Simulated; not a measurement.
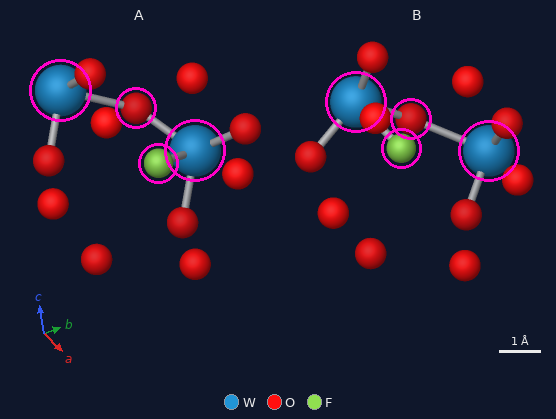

The two relaxed end points of a path for a defect cell of composition W$_{4}$O$_{12}$F (cell charge −1) (17 atoms in the cell). The picture is a ball-and-stick view of the atoms within 3.5 Å of the middle of the path, seen slightly off an axis. The atoms that move most are ringed. Bonds to atoms that aren't drawn are left out.

These are results of an electronic-structure code, DFT PBE, scalar-relativistic, plane waves, PAW, not measurements.

The input:
```yaml
crystal:
  lattice:
    - [-3.8261309343, 3.8261309343, 3.8261309343]
    - [3.8261309343, -3.8261309343, 3.8261309343]
    - [3.8261309343, 3.8261309343, -3.8261309343]
  atoms:
    - { symbol: W, position: [-0.0144692226, 0.4672061759, 0.4960996402] }
    - { symbol: W, position: [0.5010043517, -0.0749231194, 0.4989768581] }
    - { symbol: W, position: [0.5039209258, 0.4701027362, -0.0135985658] }
    - { symbol: W, position: [0.013603961, -0.0173040273, 0.0144769712] }
    - { symbol: O, position: [0.2328190765, 0.7871097927, 0.5275138368] }
    - { symbol: O, position: [0.7330451716, 0.2375794649, 0.476881317] }
    - { symbol: O, position: [0.743777326, 0.7667903672, -0.0006862235] }
    - { symbol: O, position: [0.2683343969, 0.2444735054, 0.0006862235] }
    - { symbol: O, position: [0.2353868213, 0.4771513812, 0.7316796178] }
    - { symbol: O, position: [0.7977007843, 0.0552749358, 0.7671703999] }
    - { symbol: O, position: [0.758588012, 0.5240210961, 0.2562249385] }
    - { symbol: O, position: [0.2468704982, 0.0055264946, 0.2669364355] }
    - { symbol: O, position: [-0.0006924121, 0.7427783212, 0.764603709] }
    - { symbol: O, position: [0.523104465, 0.2596853927, 0.7531069467] }
    - { symbol: O, position: [0.4725204652, 0.7585913245, 0.2022782749] }
    - { symbol: O, position: [0.0006924121, 0.2664627698, 0.2414306068] }
    - { symbol: F, position: [0.5009816927, 0.6270909791, 0.4989681879] }
total_charge: -1
basis:
  ecutwfc: 420
  xc_grid: 2
kpoints:
  mp_grid: { grid: [3, 3, 3], shift: [0.0, 0.0, 0.0] }
hamiltonian:
  xc: pbe
scf:
  occupations: { method: gaussian, width: 0.02 }
output:
  forces: true
neb:
  images: 5
  f_tol: 0.05
  max_iterations: 70
  order_check: false
  final_atoms:
    - { symbol: W, position: [0.0749231194, 0.4989956483, 0.5010231419] }
    - { symbol: W, position: [0.5327938241, 0.0144692226, 0.5039003598] }
    - { symbol: W, position: [0.5298972638, 0.4960790742, 0.0135985658] }
    - { symbol: W, position: [0.0173040273, -0.013603961, -0.0144769712] }
    - { symbol: O, position: [0.2128902073, 0.7671809235, 0.4724861632] }
    - { symbol: O, position: [0.7624205351, 0.2669548284, 0.523118683] }
    - { symbol: O, position: [0.7555264946, 0.7316656031, -0.0006862235] }
    - { symbol: O, position: [0.2332096328, 0.256222674, 0.0006862235] }
    - { symbol: O, position: [0.2414086755, 0.5274795348, 0.7977217251] }
    - { symbol: O, position: [0.7335372302, -0.0006924121, 0.7585693932] }
    - { symbol: O, position: [0.7403146073, 0.476895535, 0.2468930533] }
    - { symbol: O, position: [0.2572216788, 0.0006924121, 0.235396291] }
    - { symbol: O, position: [-0.0055264946, 0.7531295018, 0.7330635645] }
    - { symbol: O, position: [0.4759789039, 0.241411988, 0.7437750615] }
    - { symbol: O, position: [0.5228486188, 0.7646131787, 0.2683203822] }
    - { symbol: O, position: [-0.0552749358, 0.2022992157, 0.2328296001] }
    - { symbol: F, position: [0.3729090209, 0.4990183073, 0.5010318121] }
```

Launched with:
```bash
dft run input.yaml --threads 4 --pin off --max-ram 10240MiB --backend cpu --events-out ev --progress --plain --runs-dir out
```

Question: Predict the minimum-energy path and its barrier.

Answer: The barrier is about 0.85 eV in both directions, with image 3 at the top; the ends have the same energy. The F atom travels furthest, 0.99 Å from end to end, along [−1 −1 0], on a path that bends up to 0.30 Å away from the straight line. It doesn't move alone: W (0.54 Å), W (0.54 Å) move with it. The band converged in 10 iterations. The largest component of the band force went from 1.3 to 0.028 eV/Å. The climbing image converged on the top of the path. Its curvatures weren't checked.

Energies of the converged images:

```
image  path (Å)  E (eV)
    0      0.00   0.000
    1      0.44   0.010
    2      0.87   0.203
    3      1.31   0.846
    4      1.75   0.203
    5      2.18   0.010
    6      2.62   0.000
```

The geometry at the top of the path:

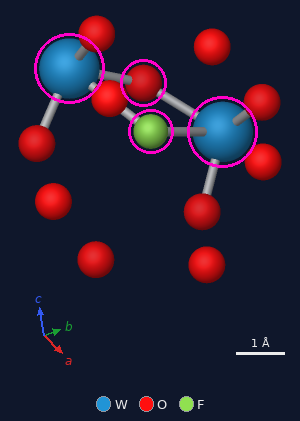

Limits of the set-up: the periodic images lie only 6.6 Å apart, so the values are limited by the cell's size; the cell is charged, on a uniform background, and energies carry no finite-size correction.

Cost: 13 min on 4 threads of Intel(R) Xeon(R) Processor @ 2.50GHz (Skylake/Cascade Lake) (shared host), peak memory 1.7 GiB.
